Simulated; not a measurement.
HfS2: space group P-3m1 (No. 164), a = 3.606 Å, b = 3.606 Å, c = 5.770 Å, α = 90.00°, β = 90.00°, γ = 120.00°. Source: coordinates from a relaxation with DFT PBE+D3(BJ), scalar-relativistic, plane waves, PAW. Forms under 0.4 % of the area are left out.

Question: Which faces does the BFDH rule predict for this crystal?

Answer: The forms computed, by share of the surface:

| form | faces | d (Å) | share of area (%) |
| --- | --- | --- | --- |
| {100} | 6 | 3.123 | 52.0 |
| {001} | 2 | 5.770 | 48.0 |

Widths along a, b and c stand as 1.00 : 1.00 : 0.47.

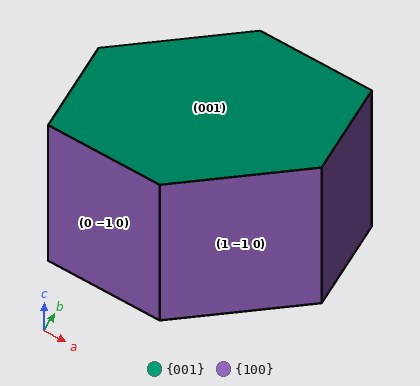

The computed shape, faces indexed. The rule is geometric and ignores bonding and growth conditions.

A run of the PBE+D3(BJ) cell relaxation behind this (3 atoms in its input) took 49 s of wall time on one thread of Arm Neoverse V2. The host was shared, so the time is rough. The program was a development build.
